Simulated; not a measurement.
**Geometry relaxation, with input and output: RuSi$_{12}$C$_{12}$O$_{4}$ (part 1 of 4)**

RuSi$_{12}$C$_{12}$O$_{4}$ (slab, 29 atoms in the cell), computed with DFT PBE+D3(BJ), scalar-relativistic, plane waves, PAW, no spin polarisation.

The structure derives from an entry of the Crystallography Open Database. The input holds or restrains some coordinates. Forces given for the steps count only the free coordinates. It belongs to a series of runs on one base structure; here: 1 RuO4 a cell, upright, over a hollow Si-C site.

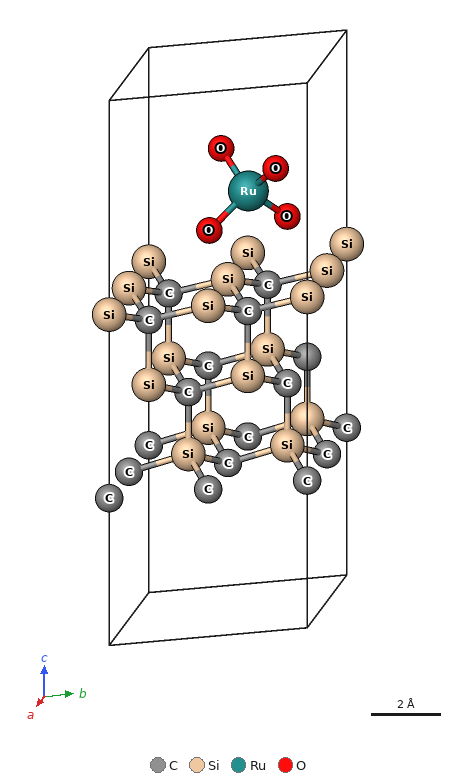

*The structure as given in the input (ball-and-stick view of the cell of the calculation, with the vacuum cut short, seen slightly off an axis). An atom can appear more than once, as a periodic image.*

Key numbers:

```json
{"quantity": "outcome", "value": "converged under the restraints of the input"}
{"quantity": "electrons treated", "value": "136"}
{"quantity": "free energy", "value": "−18786.7236 eV"}
{"quantity": "work function, top face", "value": "5.88 eV"}
{"quantity": "work function, bottom face", "value": "6.62 eV"}
{"quantity": "Fermi energy", "value": "−0.370 eV"}
{"quantity": "gap on the k-point mesh", "value": "none (metallic)"}
{"quantity": "final volume", "value": "839.31 Å³"}
{"quantity": "work function (upper face)", "value": "5.88 eV"}
{"quantity": "largest force (length of the vector) at the end, held atoms and coordinates included", "value": "2.995 eV/Å"}
{"quantity": "hardware", "value": "2 threads of Arm Neoverse V1, 24 GiB of memory available, shared host"}
{"quantity": "wall time", "value": "18 min (CPU time 35 min)"}
{"quantity": "peak memory", "value": "1.4 GiB"}
```

Remarks:

Warnings of the run: the exchange-correlation potential is rough where the density is thin.

Input file:
```yaml
crystal:
  lattice:
    - [6.1499993378, 0.0, 0.0]
    - [-3.0749996689, 5.3260556598, 0.0]
    - [0.0, 0.0, 25.623635111]
  atoms:
    - { symbol: C, position: [0.5, 0.0, 0.3122117516] }
    - { symbol: C, position: [0.5, 0.5, 0.3122117516] }
    - { symbol: C, position: [0.0, 0.0, 0.3122117516] }
    - { symbol: C, position: [0.0, 0.5, 0.3122117516] }
    - { symbol: Si, position: [0.1666666667, 0.8333333333, 0.3367079512] }
    - { symbol: Si, position: [0.1666666667, 0.3333333333, 0.3367079512] }
    - { symbol: Si, position: [0.6666666667, 0.8333333333, 0.3367079512] }
    - { symbol: Si, position: [0.6666666667, 0.3333333333, 0.3367079512] }
    - { symbol: C, position: [0.6666666667, 0.8333333333, 0.4101965498] }
    - { symbol: C, position: [0.6666666667, 0.3333333333, 0.4101965498] }
    - { symbol: C, position: [0.1666666667, 0.8333333333, 0.4101965498] }
    - { symbol: C, position: [0.1666666667, 0.3333333333, 0.4101965498] }
    - { symbol: Si, position: [0.3333333333, 0.6666666667, 0.4329136746] }
    - { symbol: Si, position: [0.3333333333, 0.1666666667, 0.4329136746] }
    - { symbol: Si, position: [0.8333333333, 0.6666666667, 0.4329136746] }
    - { symbol: Si, position: [0.8333333333, 0.1666666667, 0.4329136746] }
    - { symbol: C, position: [0.8333333333, 0.6666666667, 0.5096935737] }
    - { symbol: C, position: [0.8333333333, 0.1666666667, 0.5096935737] }
    - { symbol: C, position: [0.3333333333, 0.6666666667, 0.5096935737] }
    - { symbol: C, position: [0.3333333333, 0.1666666667, 0.5096935737] }
    - { symbol: Si, position: [0.5, 0.5, 0.5299042933] }
    - { symbol: Si, position: [0.5, 0.0, 0.5299042933] }
    - { symbol: Si, position: [0.0, 0.5, 0.5299042933] }
    - { symbol: Si, position: [0.0, 0.0, 0.5299042933] }
    - { symbol: Ru, position: [0.738182765, 0.6506786796, 0.646488064] }
    - { symbol: O, position: [0.9903840305, 0.8387140703, 0.6850149941] }
    - { symbol: O, position: [0.6666666667, 0.8333333333, 0.6079572312] }
    - { symbol: O, position: [0.4859814994, 0.462643289, 0.6850149941] }
    - { symbol: O, position: [0.8096988633, 0.468024026, 0.6079572312] }
basis:
  ecutwfc: 420
kpoints:
  mp_grid: { grid: [3, 3, 1] }
hamiltonian:
  xc: pbe
  dispersion: d3bj
scf:
  occupations: { method: gaussian, width: 0.05 }
output:
  forces: true
  eigenvalues: true
  write_density: true
  write_potential: true
  elf: true
  volumetric_format: npy
relax:
  adjacent_minimum: "off"
  f_tol: 0.04
  max_steps: 100
  constraints: [{ sites: [0, 1, 2, 3, 4, 5, 6, 7, 8, 9, 10, 11] }]
efield:
  axis: 3
  dipole_correction: true
  ramp_width: 0.04
```

Run as:
```bash
dft run input.yaml --threads 2 --pin off --max-ram 5120MiB --backend cpu --events-out ev --progress --plain --runs-dir out
```

What the program printed:
```
Engine: dft, aarch64-unknown-linux-gnu
Pseudopotentials: kind: paw
Pseudopotential: C, paw, valence charge 4, recommended cutoff 420 eV (normal), C.paw
Pseudopotential: Si, paw, valence charge 4, recommended cutoff 420 eV (normal), Si.paw
Pseudopotential: Ru, paw, valence charge 16, recommended cutoff 420 eV (normal), Ru.paw
Pseudopotential: O, paw, valence charge 6, recommended cutoff 420 eV (normal), O.paw
Functional definition: PBE
  parameter kappa = 0.804
  parameter beta = 0.06672455060314922
  exchange = pbe_x(kappa = kappa, mu = beta*pi^2/3)
  correlation = pbe_c(beta = beta)
Crystal: 29 atoms, lattice volume = 839.308 Å³
Basis set: ecut = 420 eV, 16387 PW (Γ), exchange–correlation on 90×90×360 points (8 copies of the dense FFT grid, shifted against one another)
Bands: 97, of which v1, the nominal top of the filled ones, is band 68 counted from 1 (67 counted from 0)
Symmetry: 1 space group operations
Space group: P1 (ITA 1), of the structure as read, at distance tolerance 9.4e-5 Å
k-points: 5 of 9 (time reversal used)
Non-local potential: C, projectors of the file, l = 0: 2, l = 1: 2, l = 2: 1
Non-local potential: Si, projectors of the file, l = 0: 2, l = 1: 2, l = 2: 2
Non-local potential: Ru, projectors of the file, l = 0: 3, l = 1: 2, l = 2: 2, l = 3: 1
Non-local potential: O, projectors of the file, l = 0: 2, l = 1: 2, l = 2: 1
PAW form: soft (Blöchl's): semilocal exchange-correlation on the pseudo side does not see the compensation charge
PAW one-centre angular grid: C, 110 points (default); XC on 64 Gauss nodes
PAW one-centre angular grid: Si, 110 points (default); XC on 64 Gauss nodes
PAW one-centre angular grid: Ru, 590 points (default); XC on 64 Gauss nodes
PAW one-centre angular grid: O, 110 points (default); XC on 64 Gauss nodes
Initial density: superposition of atomic densities (neutral atoms: chi_scale 0, normalization atom), corrected by the library's trained network
Initial wavefunctions: pseudopotential atomic-orbital guess
Functional: x = pbe(κ = 0.804, μ = 0.2195149727645171), c = pbe(β = 0.06672455060314922)
SCF iter   1: F=—  HF=-18780.145867 eV  |F-HF|=—  |Δ(HF+E_count)|=         —  Δρ=1.63e-2  dr2=1.79e1  ethr=1.77e-3  p=0.132 e·Å  D=2.84e-2 V/Å  ΔV_dip=-0.73 eV  dr2_dipole=7.66e0  V_vac-E_F(+/−)=6.63/7.36 eV  ⟨swp⟩=8.2  Hψ=2769  notcnv=0  defer=49
efield: sawtooth ramp at fractional position 0.9786 (placed from the atoms, in the widest stretch of the axis that holds none; the zero of the levels goes with the place), width 0.0400; the density the first Hamiltonian is built on has a dipole p = 0.132 e·Å; the dipole correction subtracts the counter field D = 2.84e-2 V/Å, which shifts the + side's vacuum level by -0.73 eV against the − side's; the planar-averaged density in the ramp window peaks in size at 4.6e-5 e/Å³
preconditioner: auto → LDOS  [insulator: Δε(μ)=0.105 eV  Ē_g=10.850 eV  σ=0.050 eV  W_gap=0.85  n_scr=94 (ndim 8)  ℏωp=14.5 eV  f_vac=0.557  D(μ)=5.50/eV (n_scr^D=8)  ε∞_Penn≈2.8  β→1.0]
SCF iter   2: F=—  HF=-18782.308650 eV  |F-HF|=—  |Δ(HF+E_count)|=    2.16e0  Δρ=4.42e-2  dr2=1.40e2  ethr=1.77e-3  p=0.280 e·Å  D=6.03e-2 V/Å  ΔV_dip=-1.55 eV  dr2_dipole=6.93e1  V_vac-E_F(+/−)=5.66/7.21 eV  ⟨swp⟩=3.0  Hψ=967  notcnv=0  defer=97  recentre
SCF iter   3: F=—  HF=-18779.758675 eV  |F-HF|=—  |Δ(HF+E_count)|=    2.55e0  Δρ=1.22e-2  dr2=1.08e1  ethr=1.77e-3  p=0.103 e·Å  D=2.23e-2 V/Å  ΔV_dip=-0.57 eV  dr2_dipole=5.22e0  V_vac-E_F(+/−)=6.50/7.07 eV  ⟨swp⟩=3.0  Hψ=801  notcnv=0  defer=91
SCF iter   4: F=—  HF=-18779.494878 eV  |F-HF|=—  |Δ(HF+E_count)|=   2.64e-1  Δρ=4.66e-3  dr2=7.01e-1  ethr=1.77e-3  p=0.131 e·Å  D=2.81e-2 V/Å  ΔV_dip=-0.72 eV  dr2_dipole=2.02e-1  V_vac-E_F(+/−)=6.18/6.91 eV  ⟨swp⟩=1.0  Hψ=560  notcnv=0  defer=94
SCF iter   5: F=—  HF=-18779.546052 eV  |F-HF|=—  |Δ(HF+E_count)|=   5.12e-2  Δρ=1.61e-2  dr2=1.42e1  ethr=5.15e-4  p=0.145 e·Å  D=3.13e-2 V/Å  ΔV_dip=-0.80 eV  dr2_dipole=7.13e0  V_vac-E_F(+/−)=6.03/6.84 eV  ⟨swp⟩=2.0  Hψ=422  notcnv=0  defer=112  recentre
SCF iter   6: F=—  HF=-18779.484848 eV  |F-HF|=—  |Δ(HF+E_count)|=   6.12e-2  Δρ=4.07e-3  dr2=1.23e0  ethr=5.15e-4  p=0.110 e·Å  D=2.37e-2 V/Å  ΔV_dip=-0.61 eV  dr2_dipole=6.42e-1  V_vac-E_F(+/−)=6.16/6.77 eV  ⟨swp⟩=2.6  Hψ=579  notcnv=0  defer=105
SCF iter   7: F=—  HF=-18779.472437 eV  |F-HF|=—  |Δ(HF+E_count)|=   1.24e-2  Δρ=1.77e-3  dr2=8.51e-2  ethr=5.15e-4  p=0.119 e·Å  D=2.57e-2 V/Å  ΔV_dip=-0.66 eV  dr2_dipole=3.50e-2  V_vac-E_F(+/−)=6.11/6.77 eV  ⟨swp⟩=1.0  Hψ=380  notcnv=0  defer=105
SCF iter   8: F=—  HF=-18779.470506 eV  |F-HF|=—  |Δ(HF+E_count)|=   1.93e-3  Δρ=1.64e-3  dr2=2.07e-1  ethr=6.26e-5  p=0.116 e·Å  D=2.49e-2 V/Å  ΔV_dip=-0.64 eV  dr2_dipole=1.09e-1  V_vac-E_F(+/−)=6.10/6.74 eV  ⟨swp⟩=1.8  Hψ=523  notcnv=0  defer=105  recentre
SCF iter   9: F=—  HF=-18779.469796 eV  |F-HF|=—  |Δ(HF+E_count)|=   7.10e-4  Δρ=9.16e-4  dr2=5.57e-2  ethr=6.26e-5  p=0.122 e·Å  D=2.63e-2 V/Å  ΔV_dip=-0.67 eV  dr2_dipole=2.88e-2  V_vac-E_F(+/−)=6.08/6.75 eV  ⟨swp⟩=1.4  Hψ=384  notcnv=0  defer=105
SCF iter  10: F=—  HF=-18779.469276 eV  |F-HF|=—  |Δ(HF+E_count)|=   5.20e-4  Δρ=4.83e-4  dr2=1.54e-2  ethr=4.09e-5  p=0.121 e·Å  D=2.61e-2 V/Å  ΔV_dip=-0.67 eV  dr2_dipole=7.90e-3  V_vac-E_F(+/−)=6.08/6.75 eV  ⟨swp⟩=1.8  Hψ=544  notcnv=0  defer=105
SCF iter  11: F=—  HF=-18779.469417 eV  |F-HF|=—  |Δ(HF+E_count)|=   1.41e-4  Δρ=2.26e-4  dr2=3.10e-3  ethr=1.13e-5  p=0.121 e·Å  D=2.60e-2 V/Å  ΔV_dip=-0.67 eV  dr2_dipole=1.57e-3  V_vac-E_F(+/−)=6.08/6.75 eV  ⟨swp⟩=1.0  Hψ=462  notcnv=0  defer=105
SCF iter  12: F=—  HF=-18779.469407 eV  |F-HF|=—  |Δ(HF+E_count)|=   1.05e-5  Δρ=4.17e-5  dr2=9.10e-5  ethr=2.28e-6  p=0.120 e·Å  D=2.60e-2 V/Å  ΔV_dip=-0.67 eV  dr2_dipole=4.65e-5  V_vac-E_F(+/−)=6.09/6.75 eV  ⟨swp⟩=1.0  Hψ=380  notcnv=0  defer=105
SCF iter  13: F=-18779.469413 eV  HF=-18779.469413 eV  |F-HF|=9.33e-7  |Δ(HF+E_count)|=   6.70e-6  Δρ=8.46e-6  dr2=1.98e-6  ethr=2.94e-8  p=0.120 e·Å  D=2.59e-2 V/Å  ΔV_dip=-0.66 eV  dr2_dipole=8.27e-7  V_vac-E_F(+/−)=6.09/6.75 eV  ⟨swp⟩=29.0  Hψ=5798  notcnv=0
SCF 1 converged in 13 iterations: F = -18779.469413 eV  dr2 = 1.98e-6
  greatest PAW one-centre occupation: 0.997 electrons in one spin orbital (limit 2), on the Ru atom at site 24 (counted from 0), in its partial waves of l = 0
relax step   1: F+E_penalty+E_count = -18779.46941253 eV  Δ(F+E_penalty+E_count) = +0.000e0 eV  max|allowed force component| = 4.273e0 eV/Å  Δτ_max = 0.0000 Å  (13 SCF iters, dr2 threshold 4.00e-5 eV, accepted)
Initial density: handed on by an earlier stage of this run
Initial wavefunctions: those handed on with the density
SCF iter   1: F=—  HF=-18780.410824 eV  |F-HF|=—  |Δ(HF+E_count)|=         —  Δρ=2.07e-2  dr2=1.78e1  ethr=3.10e-3  p=0.120 e·Å  D=2.59e-2 V/Å  ΔV_dip=-0.66 eV  dr2_dipole=8.44e0  V_vac-E_F(+/−)=6.14/6.80 eV  ⟨swp⟩=3.8  Hψ=1194  notcnv=0  defer=89
efield: sawtooth ramp at fractional position 0.9786 (handed on by an earlier solve), width 0.0400; the density the first Hamiltonian is built on has a dipole p = 0.120 e·Å; the dipole correction subtracts the counter field D = 2.59e-2 V/Å, which shifts the + side's vacuum level by -0.66 eV against the − side's; the planar-averaged density in the ramp window peaks in size at 7.2e-7 e/Å³
preconditioner: auto → LDOS  [metal: Δε(μ)=0.010 eV  Ē_g=10.849 eV  σ=0.050 eV  W_gap=0.12  n_scr=94 (ndim 8)  ℏωp=14.5 eV  f_vac=0.559  D(μ)=37.66/eV (n_scr^D=328)  β→1.0]
SCF iter   2: F=—  HF=-18780.074048 eV  |F-HF|=—  |Δ(HF+E_count)|=   3.37e-1  Δρ=1.13e-2  dr2=5.43e-1  ethr=3.10e-3  p=0.091 e·Å  D=1.97e-2 V/Å  ΔV_dip=-0.50 eV  dr2_dipole=7.11e-2  V_vac-E_F(+/−)=6.25/6.76 eV  ⟨swp⟩=2.0  Hψ=718  notcnv=0  defer=97
SCF iter   3: F=—  HF=-18780.170089 eV  |F-HF|=—  |Δ(HF+E_count)|=   9.60e-2  Δρ=1.15e-2  dr2=4.24e0  ethr=3.99e-4  p=0.102 e·Å  D=2.19e-2 V/Å  ΔV_dip=-0.56 eV  dr2_dipole=1.87e0  V_vac-E_F(+/−)=6.22/6.78 eV  ⟨swp⟩=3.0  Hψ=783  notcnv=0  defer=101  recentre
SCF iter   4: F=—  HF=-18780.101050 eV  |F-HF|=—  |Δ(HF+E_count)|=   6.90e-2  Δρ=2.41e-3  dr2=5.95e-2  ethr=3.99e-4  p=0.094 e·Å  D=2.02e-2 V/Å  ΔV_dip=-0.52 eV  dr2_dipole=1.72e-2  V_vac-E_F(+/−)=6.24/6.76 eV  ⟨swp⟩=2.0  Hψ=412  notcnv=0  defer=101
SCF iter   5: F=—  HF=-18780.123579 eV  |F-HF|=—  |Δ(HF+E_count)|=   2.25e-2  Δρ=1.66e-3  dr2=3.12e-2  ethr=4.38e-5  p=0.097 e·Å  D=2.09e-2 V/Å  ΔV_dip=-0.54 eV  dr2_dipole=5.80e-4  V_vac-E_F(+/−)=6.22/6.76 eV  ⟨swp⟩=1.8  Hψ=677  notcnv=0  defer=101
SCF iter   6: F=—  HF=-18780.132344 eV  |F-HF|=—  |Δ(HF+E_count)|=   8.76e-3  Δρ=1.32e-3  dr2=1.43e-2  ethr=2.30e-5  p=0.100 e·Å  D=2.15e-2 V/Å  ΔV_dip=-0.55 eV  dr2_dipole=1.60e-3  V_vac-E_F(+/−)=6.20/6.75 eV  ⟨swp⟩=1.2  Hψ=385  notcnv=0  defer=101
SCF iter   7: F=—  HF=-18780.134560 eV  |F-HF|=—  |Δ(HF+E_count)|=   2.22e-3  Δρ=7.69e-4  dr2=8.51e-3  ethr=1.05e-5  p=0.103 e·Å  D=2.22e-2 V/Å  ΔV_dip=-0.57 eV  dr2_dipole=1.17e-3  V_vac-E_F(+/−)=6.19/6.75 eV  ⟨swp⟩=1.4  Hψ=428  notcnv=0  defer=101
SCF iter   8: F=—  HF=-18780.135035 eV  |F-HF|=—  |Δ(HF+E_count)|=   4.76e-4  Δρ=3.17e-4  dr2=1.85e-3  ethr=6.26e-6  p=0.105 e·Å  D=2.26e-2 V/Å  ΔV_dip=-0.58 eV  dr2_dipole=8.57e-4  V_vac-E_F(+/−)=6.17/6.75 eV  ⟨swp⟩=1.6  Hψ=461  notcnv=0  defer=101
SCF iter   9: F=—  HF=-18780.135287 eV  |F-HF|=—  |Δ(HF+E_count)|=   2.52e-4  Δρ=1.49e-4  dr2=2.59e-4  ethr=1.36e-6  p=0.105 e·Å  D=2.27e-2 V/Å  ΔV_dip=-0.58 eV  dr2_dipole=6.60e-5  V_vac-E_F(+/−)=6.17/6.75 eV  ⟨swp⟩=1.6  Hψ=427  notcnv=0  defer=101
SCF iter  10: F=-18780.135352 eV  HF=-18780.135357 eV  |F-HF|=5.07e-6  |Δ(HF+E_count)|=   7.02e-5  Δρ=6.30e-5  dr2=4.31e-5  ethr=7.35e-8  p=0.106 e·Å  D=2.28e-2 V/Å  ΔV_dip=-0.58 eV  dr2_dipole=9.85e-6  V_vac-E_F(+/−)=6.17/6.75 eV  ⟨swp⟩=26.8  Hψ=6175  notcnv=0
SCF 2 converged in 10 iterations: F = -18780.135352 eV  dr2 = 4.31e-5
relax step   2: F+E_penalty+E_count = -18780.13535183 eV  Δ(F+E_penalty+E_count) = -6.659e-1 eV  max|allowed force component| = 3.220e0 eV/Å  Δτ_max = 0.1947 Å  (10 SCF iters, dr2 threshold 1.00e-4 eV, accepted)
[... from here on the SCF iterations and repeated set-up lines of each step are left out, up to the last step ...]
SCF 3 converged in 10 iterations: F = -18780.864786 eV  dr2 = 4.08e-5
relax step   3: F+E_penalty+E_count = -18780.86478572 eV  Δ(F+E_penalty+E_count) = -7.294e-1 eV  max|allowed force component| = 2.983e0 eV/Å  Δτ_max = 0.1938 Å  (10 SCF iters, dr2 threshold 1.00e-4 eV, accepted)
SCF 4 converged in 11 iterations: F = -18781.777714 eV  dr2 = 4.64e-5
relax step   4: F+E_penalty+E_count = -18781.77771430 eV  Δ(F+E_penalty+E_count) = -9.129e-1 eV  max|allowed force component| = 2.560e0 eV/Å  Δτ_max = 0.1951 Å  (11 SCF iters, dr2 threshold 1.00e-4 eV, accepted)
SCF 5 converged in 12 iterations: F = -18782.450494 eV  dr2 = 3.35e-5
relax step   5: F+E_penalty+E_count = -18782.45049374 eV  Δ(F+E_penalty+E_count) = -6.728e-1 eV  max|allowed force component| = 2.727e0 eV/Å  Δτ_max = 0.1995 Å  (12 SCF iters, dr2 threshold 1.00e-4 eV, accepted)
SCF 6 converged in 10 iterations: F = -18782.900083 eV  dr2 = 3.60e-5
relax step   6: F+E_penalty+E_count = -18782.90008260 eV  Δ(F+E_penalty+E_count) = -4.496e-1 eV  max|allowed force component| = 7.321e-1 eV/Å  Δτ_max = 0.1902 Å  (10 SCF iters, dr2 threshold 1.00e-4 eV, accepted)
SCF 7 converged in 11 iterations: F = -18783.116465 eV  dr2 = 1.69e-5
relax step   7: F+E_penalty+E_count = -18783.11646520 eV  Δ(F+E_penalty+E_count) = -2.164e-1 eV  max|allowed force component| = 6.352e-1 eV/Å  Δτ_max = 0.1950 Å  (11 SCF iters, dr2 threshold 3.86e-5 eV, accepted)
SCF 8 converged in 11 iterations: F = -18783.280473 eV  dr2 = 8.52e-6
relax step   8: F+E_penalty+E_count = -18783.28047330 eV  Δ(F+E_penalty+E_count) = -1.640e-1 eV  max|allowed force component| = 3.939e-1 eV/Å  Δτ_max = 0.1953 Å  (11 SCF iters, dr2 threshold 2.91e-5 eV, accepted)
SCF 9 converged in 10 iterations: F = -18783.464963 eV  dr2 = 3.43e-5
relax step   9: F+E_penalty+E_count = -18783.46496327 eV  Δ(F+E_penalty+E_count) = -1.845e-1 eV  max|allowed force component| = 5.952e-1 eV/Å  Δτ_max = 0.1953 Å  (10 SCF iters, dr2 threshold 5.96e-5 eV, accepted)
SCF 10 converged in 10 iterations: F = -18783.692721 eV  dr2 = 1.79e-5
relax step  10: F+E_penalty+E_count = -18783.69272076 eV  Δ(F+E_penalty+E_count) = -2.278e-1 eV  max|allowed force component| = 8.170e-1 eV/Å  Δτ_max = 0.1931 Å  (10 SCF iters, dr2 threshold 1.00e-4 eV, accepted)
SCF 11 converged in 10 iterations: F = -18783.937213 eV  dr2 = 3.63e-5
relax step  11: F+E_penalty+E_count = -18783.93721312 eV  Δ(F+E_penalty+E_count) = -2.445e-1 eV  max|allowed force component| = 5.681e-1 eV/Å  Δτ_max = 0.1945 Å  (10 SCF iters, dr2 threshold 1.00e-4 eV, accepted)
SCF 12 converged in 10 iterations: F = -18784.181180 eV  dr2 = 5.68e-5
relax step  12: F+E_penalty+E_count = -18784.18118019 eV  Δ(F+E_penalty+E_count) = -2.440e-1 eV  max|allowed force component| = 4.934e-1 eV/Å  Δτ_max = 0.1943 Å  (10 SCF iters, dr2 threshold 1.00e-4 eV, accepted)
SCF 13 converged in 9 iterations: F = -18784.380499 eV  dr2 = 8.47e-5
relax step  13: F+E_penalty+E_count = -18784.38049937 eV  Δ(F+E_penalty+E_count) = -1.993e-1 eV  max|allowed force component| = 7.607e-1 eV/Å  Δτ_max = 0.1957 Å  (9 SCF iters, dr2 threshold 1.00e-4 eV, accepted)
SCF 14 converged in 12 iterations: F = -18784.665446 eV  dr2 = 5.17e-6
relax step  14: F+E_penalty+E_count = -18784.66544552 eV  Δ(F+E_penalty+E_count) = -2.849e-1 eV  max|allowed force component| = 1.305e0 eV/Å  Δτ_max = 0.1951 Å  (12 SCF iters, dr2 threshold 1.00e-4 eV, accepted)
SCF 15 converged in 10 iterations: F = -18785.132963 eV  dr2 = 9.48e-5
relax step  15: F+E_penalty+E_count = -18785.13296291 eV  Δ(F+E_penalty+E_count) = -4.675e-1 eV  max|allowed force component| = 2.156e0 eV/Å  Δτ_max = 0.1911 Å  (10 SCF iters, dr2 threshold 1.00e-4 eV, accepted)
SCF 16 converged in 13 iterations: F = -18785.884850 eV  dr2 = 9.78e-5
relax step  16: F+E_penalty+E_count = -18785.88485048 eV  Δ(F+E_penalty+E_count) = -7.519e-1 eV  max|allowed force component| = 2.751e0 eV/Å  Δτ_max = 0.1970 Å  (13 SCF iters, dr2 threshold 1.00e-4 eV, accepted)
SCF 17 converged in 14 iterations: F = -18786.424814 eV  dr2 = 4.03e-5
relax step  17: F+E_penalty+E_count = -18786.42481391 eV  Δ(F+E_penalty+E_count) = -5.400e-1 eV  max|allowed force component| = 5.561e-1 eV/Å  Δτ_max = 0.1949 Å  (14 SCF iters, dr2 threshold 1.00e-4 eV, accepted)
SCF 18 converged in 11 iterations: F = -18786.554825 eV  dr2 = 1.16e-5
relax step  18: F+E_penalty+E_count = -18786.55482530 eV  Δ(F+E_penalty+E_count) = -1.300e-1 eV  max|allowed force component| = 5.498e-1 eV/Å  Δτ_max = 0.1949 Å  (11 SCF iters, dr2 threshold 1.93e-5 eV, accepted)
SCF 19 converged in 11 iterations: F = -18786.637904 eV  dr2 = 8.03e-6
relax step  19: F+E_penalty+E_count = -18786.63790394 eV  Δ(F+E_penalty+E_count) = -8.308e-2 eV  max|allowed force component| = 2.108e-1 eV/Å  Δτ_max = 0.1915 Å  (11 SCF iters, dr2 threshold 1.89e-5 eV, accepted)
SCF 20 converged in 10 iterations: F = -18786.694168 eV  dr2 = 4.60e-7
```
